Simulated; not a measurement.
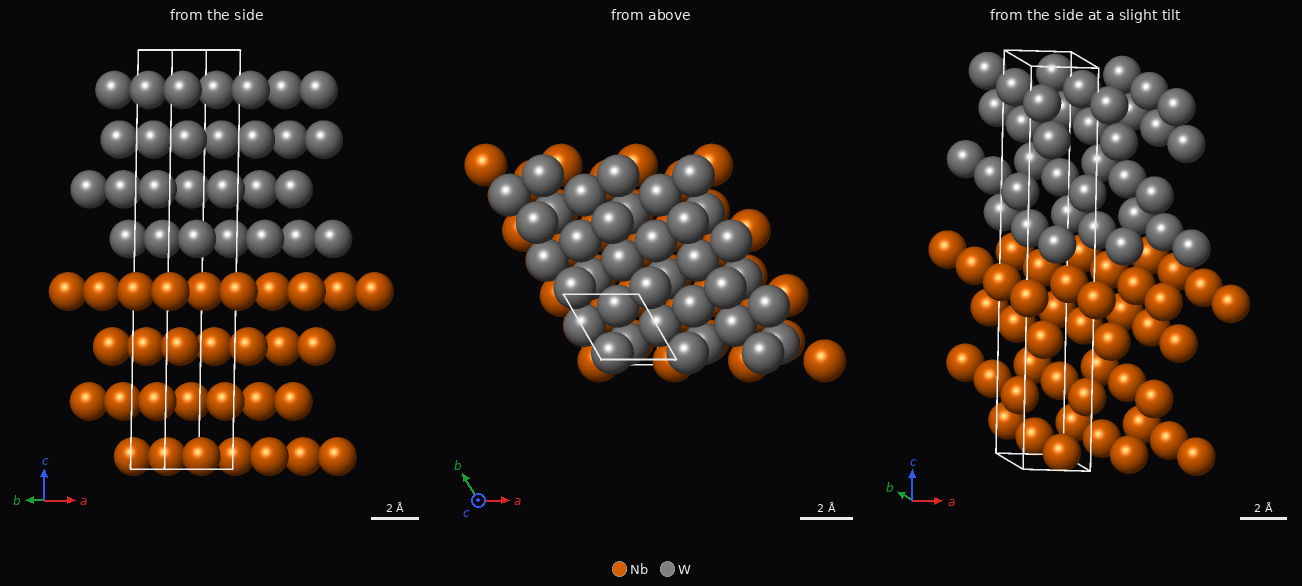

A spheres-only picture of a periodic stack of two materials, seen from the side, from above and from the side at a slight tilt; the box is the simulation cell in a reduced setting, and 3×3 cells are drawn in the plane (a layer on the cell's face shows at both ends).

> What does the stack consist of?

Nb (1 1 1) (Fm-3m, 4 atoms) and W (1 1 1) (Fm-3m, 4 atoms).

> Give the in-plane cell and the period of the stack.

The in-plane vectors are 2.95 and 2.95 Å long, those of Nb, to which W is strained; the stack repeats after 18.2 Å.

The atoms and the stacking vector were relaxed with DFT PBEsol, scalar-relativistic, plane waves, PAW, the in-plane cell held. The two parents, named as they started, are listed structures, not always the stable forms, and thin layers can change their stacking on relaxation.

The PBEsol cell relaxation behind this (8 atoms in its input) took 9.6 min on one thread (processor not recorded). The program was a development build.
